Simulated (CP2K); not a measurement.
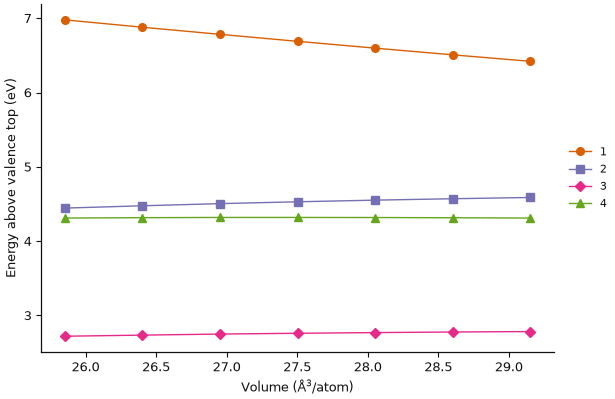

Lowest conduction level at each named k point, counted from the valence-band top at L. The curves are numbered.

System: rocksalt RbH, space group Fm-3m, 2 atoms in the primitive cell. The cell is scaled uniformly. CP2K 2026.2; PBEsol, POTENTIAL_UZH Rb GTH-PBE-q9, H GTH-PBE-q1; TZVP-MOLOPT-PBE-GTH basis, no spin polarisation, no spin-orbit coupling, 8×8×8 k mesh.

> Which curve belongs to which k point: K, L, X and Γ?

1 is Γ; 2 is X; 3 is L; 4 is K. L rises by 0.06 eV, K stays within 0.01 eV, X rises by 0.15 eV and Γ falls by 0.56 eV.

> Which of these conduction levels is lowest, and does that change?

The lowest is the one at L, over the whole range, so among these points the gap stays direct.

The potentials were made for another functional. The basis of atomic orbitals isn't converged, which shifts gaps and empty levels. LDA, GGA and most meta-GGA functionals understate gaps.

Wall time of the runs with 2 atoms in the input: PBEsol band structure, 40 s on one thread of Arm Neoverse V1; PBEsol single point (6 runs), 84 s to 1.7 min each on one thread of AMD EPYC 7571. This isn't a like-for-like benchmark. The hosts were shared with other jobs.
